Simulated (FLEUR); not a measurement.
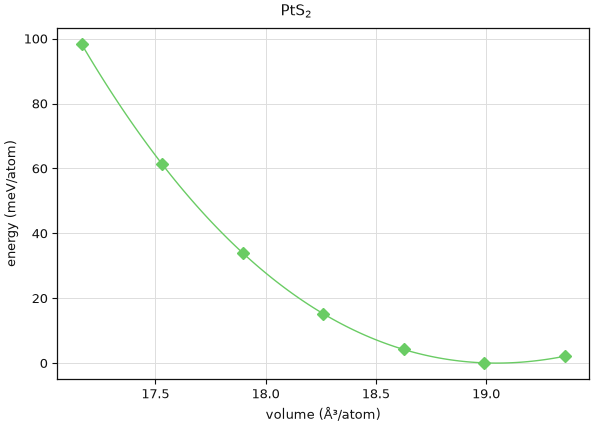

Computed with FLEUR MaX-R8.1 (later development tree): all-electron LAPW DFT, no spin polarisation; energies at scaled volumes of the given cell, shape and fractions fixed, counted from the fit's minimum, third-order Birch-Murnaghan fit. Level: PBEsol.

k mesh 9×9×5; occupations Fermi–Dirac; smearing width 0.05 eV; potentials all electron; program settings basis FLAPW, kmax 6.09 1/bohr.

Cell as given: a = 3.543 Å, b = 3.543 Å, c = 5.039 Å, α = 90.00°, β = 90.00°, γ = 120.00°; 3 atoms.

Figure. Energy against volume for PtS₂, space group P-3m1 (No. 164).

A third-order Birch–Murnaghan fit gives V0 = 19.05 Å³/atom, B0 = 139 GPa and B′ = 4.7. The energy is 98.36 meV/atom at volume 17.17 Å³/atom and 2.12 meV/atom at 19.36 Å³/atom; the lowest computed point is at volume 18.99 Å³/atom (0.07 meV/atom).

Caveats: spin-orbit coupling left out, heavy elements; the atomic fractions, and in a volume scan the shape, are frozen while scaling, which makes layered, chain and framework solids too stiff.
